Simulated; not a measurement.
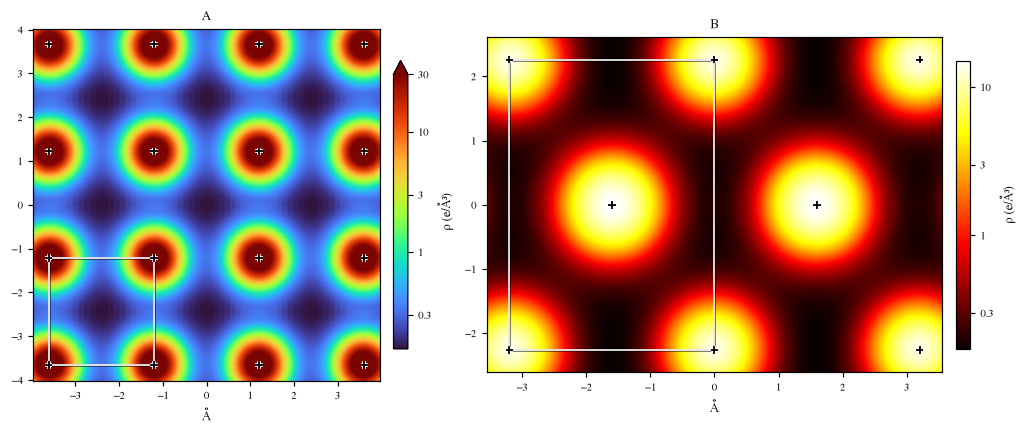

The valence electron density of 2 systems, each on a plane through atoms (crosses mark nuclei in the plane).

The calculation used Kohn-Sham DFT of a periodic cell, r2SCAN, built-in PAW.

System 1: Cu, the (010) plane of the conventional cell. Space group Cmcm; a cell that goes back to a database of computed crystals (as listed there, or changed since), not necessarily the ambient phase; computed pressure about 7 GPa in this cell.

```
Cu
1.0
     2.40399    0.00000    0.00000
     0.00000    7.84527    0.00000
     0.00000    0.00000    2.44204
Cu
4
Cartesian
  0.0000 1.0502 1.8315
  1.2020 4.9729 1.8315
  0.0000 6.7950 0.6105
  1.2020 2.8724 0.6105
```

System 2: InRh, the (101̄) plane of the conventional cell. Space group Pm-3m.

```
CELL_PARAMETERS angstrom
3.19600 0.00000 0.00000
0.00000 3.19600 0.00000
0.00000 0.00000 3.19600
ATOMIC_POSITIONS crystal
In 0.50000 0.50000 0.50000
Rh 0.00000 0.00000 0.00000
```

Match each panel to its system.

Answer. Panel A is system 1, Cu: the plane holds Cu. Cu–Cu (2.40 Å): the density is about 0.33 e/Å³ at the midpoint. Panel B is system 2, InRh: the plane holds In and Rh. In–Rh (2.77 Å): ρ is about 0.29 e/Å³ halfway.

Time and hardware: of two timed runs behind this (r2SCAN single point; inputs of 2 atoms), the shorter needed 5.8 s of wall time and the longer 10 s, on 2 threads of Intel Xeon at 2.5 GHz (Skylake/Cascade Lake) or Intel Xeon at 2.7 GHz. The hosts were shared, so the times are rough. The program was a development build.
